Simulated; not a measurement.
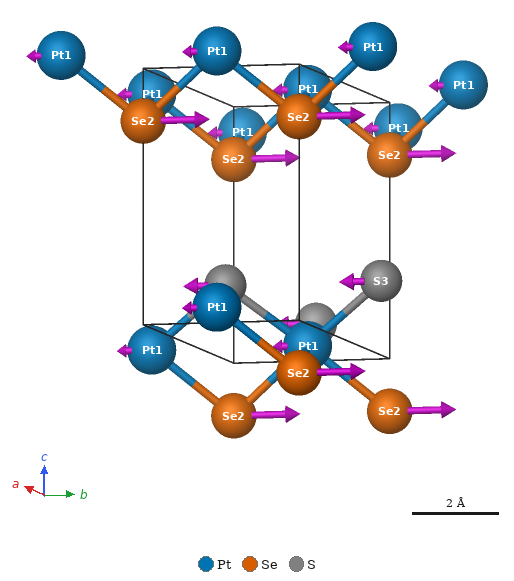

The lowest optical mode of crystalline PtSeS, space group P3m1 (No. 156), at the zone centre. The purple arrows give the relative displacements of the atoms. Style: ball-and-stick. Shown: the cell of the calculation, from a free direction.

Method: DFT PBE, scalar-relativistic, plane waves, PAW.

Input file:
```yaml
crystal:
  lattice:
    - [3.6640460383, 2.9e-09, 0.0]
    - [-1.8320230217, 3.1731569484, 0.0]
    - [0.0, 0.0, 6.2917666179]
  atoms:
    - { symbol: Pt, position: [0.3333333333, 0.6666666667, 0.0069147544] }
    - { symbol: Se, position: [0.0, 0.0, 0.7948707642] }
    - { symbol: S, position: [0.6666666667, 0.3333333333, 0.1982144714] }
basis:
  ecutwfc: 420
kpoints:
  mp_grid: { grid: [12, 12, 4] }
hamiltonian:
  xc: pbe
scf:
  occupations: { method: fixed }
output:
  eigenvalues: true
phonons:
  method: dfpt
  dielectric: true
  rigid_motions: translations
  eigenvectors: true
  qmesh: [2, 2, 1]
  temperatures: { t_max: 1000, t_step: 100 }
  qpath:
    path:
      - [[0.0, 0.0, 0.0], [0.5, 0.0, 0.0], [0.33333333, 0.33333333, 0.0], [0.0, 0.0, 0.0], [0.0, 0.0, 0.5], [0.5, 0.0, 0.5], [0.33333333, 0.33333333, 0.5], [0.0, 0.0, 0.5]]
      - [[0.5, 0.0, 0.5], [0.5, 0.0, 0.0]]
      - [[0.33333333, 0.33333333, 0.5], [0.33333333, 0.33333333, 0.0]]
    npoints: 8
```

Command:
```bash
dft run input.yaml --threads 1 --pin off --max-ram 2560MiB --backend cpu --events-out ev --progress --plain --runs-dir out
```

Frequencies are those without the non-analytic (LO–TO) term.

**Is the structure stable against all modes at this point?**

Yes: this softest mode has a real frequency, and so have all others here. That speaks for this wave vector alone: the rest of the zone isn't judged here. This is the E mode (doubly degenerate; one member of the set is drawn) at 200 cm⁻¹, the lowest optical level, infrared- and Raman-active by symmetry. The Se sublattice moves against the S and Pt sublattices, along b; the kinetic energy is shared as Se 74 %, Pt 18 %, S 8 %. Its infrared intensity is 0.34 (D/Å)²/amu for the set.

Cost: the PBE phonon run behind this needed 6.3 min of wall time on one thread of Intel Xeon 6975P-C (Granite Rapids), with a peak memory of 1.3 GiB. The host was shared, so the time is rough. The program was a development build.
